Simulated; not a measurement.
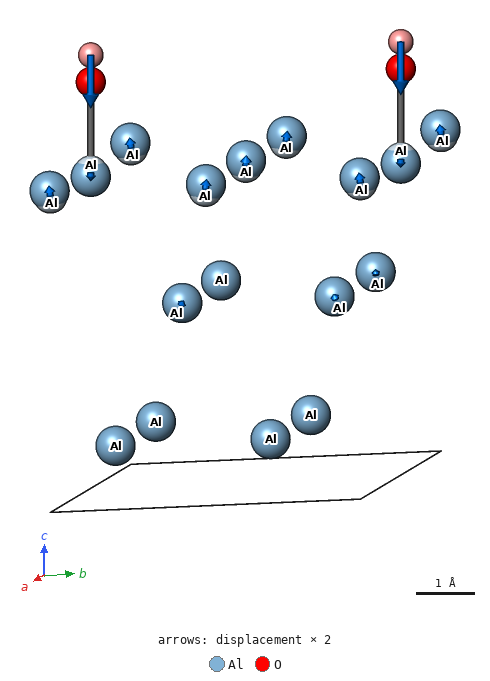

This is a constrained relaxation of a slab of composition Al$_{12}$O (cut from the Fm-3m phase). The starting structure is drawn faded, the final one solid; blue arrows show the displacements, magnified 2 times.

A ball-and-stick model of the cell of the calculation, outlined in the plane, without the vacuum, seen slightly off an axis.

Case: 1 O a cell, anchor, over a top Al site. The slab is the (1 1 1) face of Al with O on it. 4 atoms are held fixed.

Computed with DFT PBE+D3(BJ), scalar-relativistic, plane waves, PAW.

The input:
```yaml
crystal:
  lattice:
    - [5.6324246406, 0.0, 0.0]
    - [-2.8162123203, 4.8778228237, 0.0]
    - [0.0, 0.0, 22.5988554614]
  atoms:
    - { symbol: Al, position: [0.3333333333, 0.1666666667, 0.3540002286] }
    - { symbol: Al, position: [0.3333333333, 0.6666666667, 0.3540002286] }
    - { symbol: Al, position: [0.8333333333, 0.1666666667, 0.3540002286] }
    - { symbol: Al, position: [0.8333333333, 0.6666666667, 0.3540002286] }
    - { symbol: Al, position: [0.6666666667, 0.3333333333, 0.4557499714] }
    - { symbol: Al, position: [0.6666666667, 0.8333333333, 0.4557499714] }
    - { symbol: Al, position: [0.1666666667, 0.3333333333, 0.4557499714] }
    - { symbol: Al, position: [0.1666666667, 0.8333333333, 0.4557499714] }
    - { symbol: Al, position: [0.0, 0.5, 0.5574997142] }
    - { symbol: Al, position: [0.0, 0.0, 0.5574997142] }
    - { symbol: Al, position: [0.5, 0.5, 0.5574997142] }
    - { symbol: Al, position: [0.5, 0.0, 0.5574997142] }
    - { symbol: O, position: [0.5, 0.0, 0.6495397737], spin: 2.0 }
basis:
  ecutwfc: 420
kpoints:
  mp_grid: { grid: [4, 4, 1] }
hamiltonian:
  xc: pbe
  dispersion: d3bj
scf:
  occupations: { method: gaussian, width: 0.1 }
output:
  forces: true
  eigenvalues: true
  populations: true
magnetization:
  spin_polarized: true
relax:
  adjacent_minimum: "off"
  f_tol: 0.04
  max_steps: 100
  constraints: [{ sites: [0, 1, 2, 3] }]
efield:
  axis: 3
  dipole_correction: true
  ramp_width: 0.04
```

Run as
```bash
dft run input.yaml --threads 4 --pin off --max-ram 10240MiB --backend cpu --events-out ev --progress --plain --runs-dir out
```

**What did the optimiser do to the structure, and how much energy did it gain?**

Over 6 geometry steps the energy falls by 1.298 eV per cell of the calculation. The largest force component left free by the constraints goes from 4.1 to 0.0045 eV/Å. O13 moves most: 0.48 Å along the normal (−c). Largest moves by element: O 0.48 Å, Al 0.10 Å. The lattice vectors keep their values. Near-neighbour distances that change, for instance: Al12–O13 2.080 → 1.681 Å. The program noted that the starting moments weren't kept.

Limits of the set-up: the periodic images lie only 5.6 Å apart, so the values are limited by the cell's size.

Timing: the PBE+D3(BJ) relaxation behind this (13 atoms in its input) took 36 s (wall time) on 4 threads of Intel Xeon Platinum 8488C (Sapphire Rapids), with a peak memory of 1 GiB. The host was shared, and the program was a development build.
